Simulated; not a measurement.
System: Ti₂O₃, space group P2_1/m (No. 11).

Starting cell:
```xyz
20
Lattice="-5.0606 0.0000 0.0075 0.0000 -2.9532 0.0000 2.1493 0.0000 14.3305" Properties=species:S:1:pos:R:3 pbc="T T T"
Ti   -0.4349   -2.2149    2.8832
Ti   -1.8906   -2.2149   10.0522
Ti   -1.8592   -2.2149   12.6591
Ti   -0.4035   -2.2149    5.4901
Ti   -3.0581   -0.7383    5.1792
Ti    0.5469   -0.7383   12.3407
Ti   -1.5710   -0.7383    0.6172
Ti   -3.0266   -0.7383    7.7861
O    -1.2070   -0.7383    4.2199
O    -2.6627   -0.7383   11.3889
O     0.0768   -0.7383    1.7785
O    -1.3788   -0.7383    8.9474
O    -3.9391   -2.2149    4.1187
O    -0.3341   -2.2149   11.2802
O    -0.9781   -0.7383   13.7197
O     0.4776   -0.7383    6.5507
O    -2.0827   -2.2149    1.7219
O    -3.5384   -2.2149    8.8909
O     1.3504   -2.2149   13.6109
O    -2.2545   -2.2149    6.4494
```

Calculation: rigid slide of a crystal across a plane by tilting cell vector c, one fault a cell, unrelaxed, by plane-wave density functional theory with PAW datasets, free energies less that of the undisturbed cell; scalar-relativistic. Level: PBEsol, no spin polarisation.

- wave cutoff: 420 eV
- k mesh: 7×11×3
- occupations: Gaussian
- smearing width: 0.03 eV
- k shift: (0, 0, 0) (mesh steps)
- start: relaxed
- height of the cut: 0 (fraction of cell vector c)
- slip vector: (1, 0) (multiples of cell vectors a and b)

Predict the fault energy and shear traction against slip. The slip takes the values 0.0, 0.1, 0.2, 0.3, 0.4, 0.5, 0.6, 0.7, 0.8, 0.9.

The highest fault energy among the points, a lower bound to the barrier to rigid slip along this vector, is 13700 mJ/m² at slip 0.3; a local minimum of 1010 mJ/m² at slip 0.6 lies on this line, which needn't make it a metastable fault. The shear traction goes from 0 GPa at slip 0.0 to −17 GPa at 0.9, not monotonically, with a high of 156 GPa at 0.2 and a low of −149 GPa at 0.4. The spacing at cut is 1.23 Å.

| slip (fraction of the slip vector) | fault energy (mJ/m²) | shear traction (GPa) |
| --- | --- | --- |
| 0.0 | 0.0 | 0 |
| 0.1 | 1658.5 | 77 |
| 0.2 | 7928.9 | 156 |
| 0.3 | 13688.0 | 24 |
| 0.4 | 9472.5 | −149 |
| 0.5 | 3061.1 | −83 |
| 0.6 | 1006.3 | −10 |
| 0.7 | 1054.4 | 6 |
| 0.8 | 1190.8 | −3 |
| 0.9 | 644.4 | −17 |

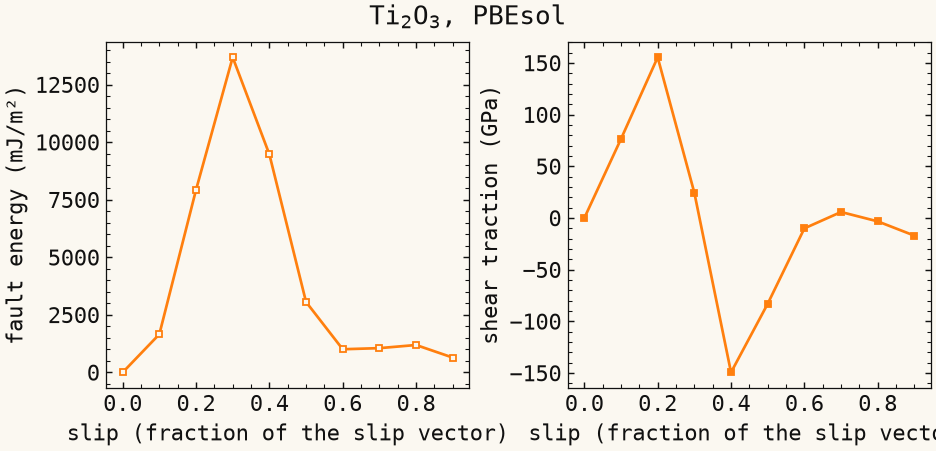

Caveats: atoms far too close at some points of the scan; narrow smearing for a metal; no spin polarisation, a magnetic state may lie lower; odd k mesh can miss points on the zone edge.

Timing: 10 of the runs behind this (PBEsol single point; inputs of 20 atoms) needed 21 to 43 s of wall time each (median 29 s), on 2 threads of AMD EPYC 9R45 (Zen 5). Launch command: `dft run input.yaml --threads 2 --pin off --max-ram 5120MiB --backend cpu --events-out ev --progress --plain --runs-dir out`. The hosts were shared, so the times are rough. The program was a development build.
